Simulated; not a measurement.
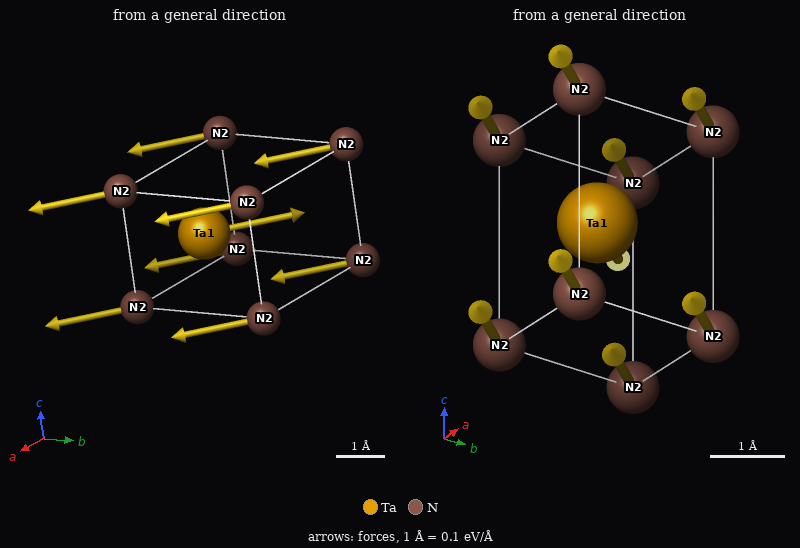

We look at a spheres-only model of the crystal from two general directions. The box is the cell (the run's own, in a reduced setting); atoms on or close to its faces, edges and corners are drawn wherever they repeat. The arrows are the computed forces on the atoms.

System: TaN. Theory: DFT PBE, scalar-relativistic, plane waves, PAW. Numerical settings: wavefunction cutoff 420 eV, k-points about 0.14 Å⁻¹ apart, Fermi-Dirac smearing of 0.02 eV, no spin polarisation.

**Judging by the arrows, is the geometry relaxed?**

No. The atoms still feel forces of up to about 0.17 eV/Å, above a usual threshold of 0.01 to 0.03 eV/Å.

**Which atom feels the largest force?**

Ta1 and N2, about 0.17 eV/Å.

The initial geometry was a structure as deposited in the Crystallography Open Database. The cell was then strained or its atoms displaced on purpose. It was run through an electronic-structure code as a DFT input.

The PBE single point behind this (2 atoms in its input) needed 5.9 s (wall time) on one thread of AMD EPYC 9R45 (Zen 5), with a peak memory of 0.61 GiB. The host was shared with other jobs. The program was a development build.
